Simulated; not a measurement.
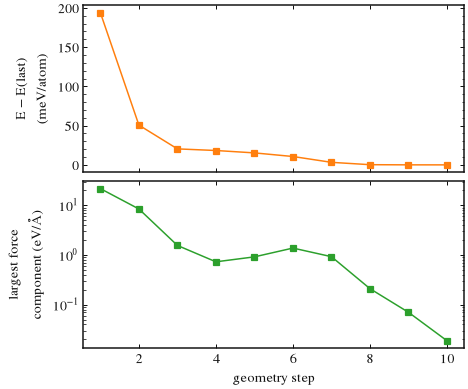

History of a geometry optimisation. Only the atoms move.

System: SiC35 (defect cell, 36 atoms in the cell).
Method: DFT, PBE, plane-wave PAW, default files, scalar-relativistic; cutoff 420 eV, 3×3×3 k-mesh, Fermi–Dirac smearing of 0.01 eV.

> How did it end, and what did it gain?

The optimisation met its thresholds at geometry 10, counting the start as the first. The energy fell by about 190 meV/atom from the first step to the last. The largest force component goes from about 22 eV/Å at the start to 0.019 eV/Å at the end.

Time and hardware: the run behind this (36 atoms in its input) took 3.9 min on one thread of Arm Neoverse V2. The host was shared, so the time is rough. The program was a development build.
